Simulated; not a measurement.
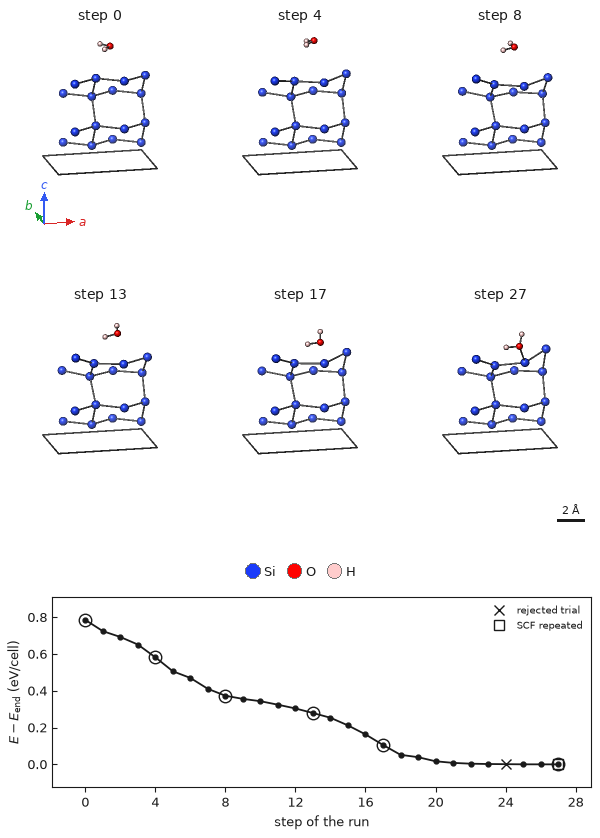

Frames of a constrained relaxation of a slab of composition Si16H2O (cut from the Fd-3m phase), marked on the history of the run. The picture is a ball-and-stick view of the cell of the calculation, outlined in the plane, without the vacuum (origin shifted), seen slightly off an axis.

Case: 1 H2O a cell, flat, over a bridge Si-Si site. The slab is the (1 1 0) face of Si with H2O on it. 8 atoms are held fixed.

Computed with an electronic-structure code, DFT PBE+D3(BJ), scalar-relativistic, plane waves, PAW.

Input
```yaml
crystal:
  lattice:
    - [7.6671877233, 0.0, 0.0]
    - [0.0, 5.4215204318, 0.0]
    - [0.0, 0.0, 23.7503907925]
  atoms:
    - { symbol: Si, position: [0.25, 0.0, 0.3368365628] }
    - { symbol: Si, position: [0.75, 0.0, 0.3368365628] }
    - { symbol: Si, position: [0.5, 0.25, 0.3368365628] }
    - { symbol: Si, position: [0.0, 0.25, 0.3368365628] }
    - { symbol: Si, position: [0.5, 0.5, 0.417542474] }
    - { symbol: Si, position: [0.0, 0.5, 0.417542474] }
    - { symbol: Si, position: [0.75, 0.75, 0.417542474] }
    - { symbol: Si, position: [0.25, 0.75, 0.417542474] }
    - { symbol: Si, position: [0.75, 0.0036677553, 0.4987857622] }
    - { symbol: Si, position: [0.25, 0.0036677553, 0.4987857622] }
    - { symbol: Si, position: [0.0, 0.2463322447, 0.4987857622] }
    - { symbol: Si, position: [0.5, 0.2463322447, 0.4987857622] }
    - { symbol: Si, position: [0.0, 0.5080634537, 0.5751472073] }
    - { symbol: Si, position: [0.5, 0.5080634537, 0.5751472073] }
    - { symbol: Si, position: [0.25, 0.7419365463, 0.5751472073] }
    - { symbol: Si, position: [0.75, 0.7419365463, 0.5751472073] }
    - { symbol: O, position: [0.375, 0.625, 0.686303273] }
    - { symbol: H, position: [0.2965406546, 0.4799236996, 0.686303273] }
    - { symbol: H, position: [0.2953333166, 0.768776801, 0.686303273] }
basis:
  ecutwfc: 420
kpoints:
  mp_grid: { grid: [2, 3, 1] }
hamiltonian:
  xc: pbe
  dispersion: d3bj
scf:
  occupations: { method: gaussian, width: 0.05 }
output:
  forces: true
  eigenvalues: true
relax:
  adjacent_minimum: "off"
  f_tol: 0.04
  max_steps: 100
  constraints: [{ sites: [0, 1, 2, 3, 4, 5, 6, 7] }]
efield:
  axis: 3
  dipole_correction: true
  ramp_width: 0.04
```

Run as
```bash
dft run input.yaml --threads 2 --pin off --max-ram 5120MiB --backend cpu --events-out ev --progress --plain --runs-dir out
```

### What happens along the run?

The largest move is that of H19, 2.28 Å at 78° to the normal (−c side). By element the largest moves are H 2.28 Å, O 2.02 Å, Si 0.63 Å. The cell stays as it was. Among the contacts that change: Si14–O17 2.879 → 2.006 Å, Si13–Si16 2.298 → 2.445 Å, Si11–Si13 2.303 → 2.382 Å, Si9–Si11 2.325 → 2.396 Å. New near contacts form: Si14–O17 (2.88 → 2.01 Å). Among the angles between lasting bonds that change: Si10–Si15–Si13 109.9° → 134.1°, Si11–Si13–Si15 109.9° → 86.7°, Si8–Si10–Si15 106.5° → 85.7°. The energy falls by 0.786 eV per cell of the calculation in 25 accepted moves (27 points after the start). Largest force component left free by the constraints: 0.7 eV/Å at the start, 0.022 eV/Å at the end. The line search rejected the trial step at point 24 of the run, counted from 0. 1 step only repeated the SCF at the same geometry. From step 0 to 4: O17 moves most (0.60 Å), energy −0.203 eV per cell of the calculation. From step 4 to 8: O17 moves most (0.51 Å), energy −0.209 eV per cell of the calculation. From step 8 to 13: H19 moves most (0.77 Å), energy −94.1 meV per cell of the calculation. From step 13 to 17: O17 moves most (0.71 Å), energy −0.174 eV per cell of the calculation. From step 17 to 27: H19 moves most (0.35 Å), energy −0.105 eV per cell of the calculation.

Limits of the set-up: the periodic images lie only 5.4 Å apart, so the values are limited by the cell's size.

The PBE+D3(BJ) relaxation behind this (19 atoms in its input) took 6.4 min on 2 threads of Arm Neoverse V1, with a peak memory of 1.1 GiB. The host was shared, so the time is rough. The program was a development build.
